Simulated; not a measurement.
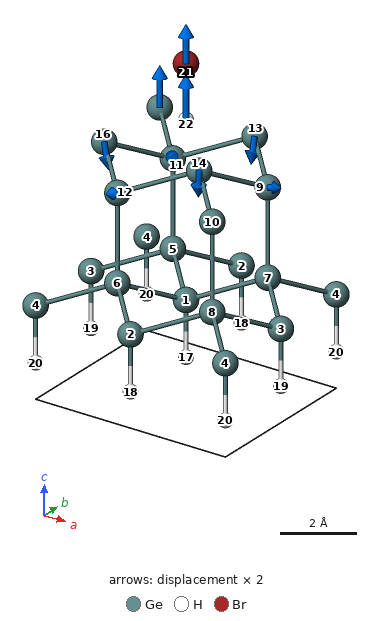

A constrained relaxation of a slab of composition Ge16H5Br (cut from the Fd-3m phase). The starting structure is drawn; blue arrows show the displacements, 2 times their true length.

A ball-and-stick model of the cell of the calculation, outlined in the plane, without the vacuum (origin shifted), seen slightly off an axis.

Case: 1 HBr a cell, inverted, over a hollow Ge-Ge site. The slab is the (1 1 1) face of Ge with HBr on it. 8 atoms are held fixed.

Level of theory: DFT PBE+D3(BJ), scalar-relativistic, plane waves, PAW. (plane-wave cutoff 420 eV; k-point mesh 3 × 3 × 1; occupations gaussian; smearing width 0.1 eV; no spin polarisation; dipole correction; atoms relaxed in a fixed cell; force threshold 0.04 eV/Å; at most 100 steps)

What did the optimiser do to the structure, and how much energy did it gain?

An H atom moves most: 0.63 Å along the normal (+c). Largest moves by element: H 0.63 Å, Ge 0.58 Å, Br 0.55 Å. The cell stays as it was. Near-neighbour distances that change, for instance: Br–H 1.529 → 1.446 Å, Ge–Ge 2.467 → 2.539 Å, Ge–Ge 2.467 → 2.424 Å, Ge–Ge 2.466 → 2.488 Å. Bond angles that change, for instance: Ge–Ge–Ge 109.4° → 127.9°, Ge–Ge–Ge 109.6° → 127.3°, Ge–Ge–Ge 109.6° → 92.9°. Over 8 accepted moves (9 points after the start) the energy falls by 0.823 eV per cell of the calculation. The largest force component left free by the constraints goes from 1.1 to 0.026 eV/Å. 1 step only repeated the SCF at the same geometry. The run took 75 s on 4 threads of AMD EPYC 9R45 96-Core Processor (Zen 5), on a shared host, peak memory 2.8 GiB.

Limits of the set-up: the periodic images lie only 8.1 Å apart, so the values are limited by the cell's size.
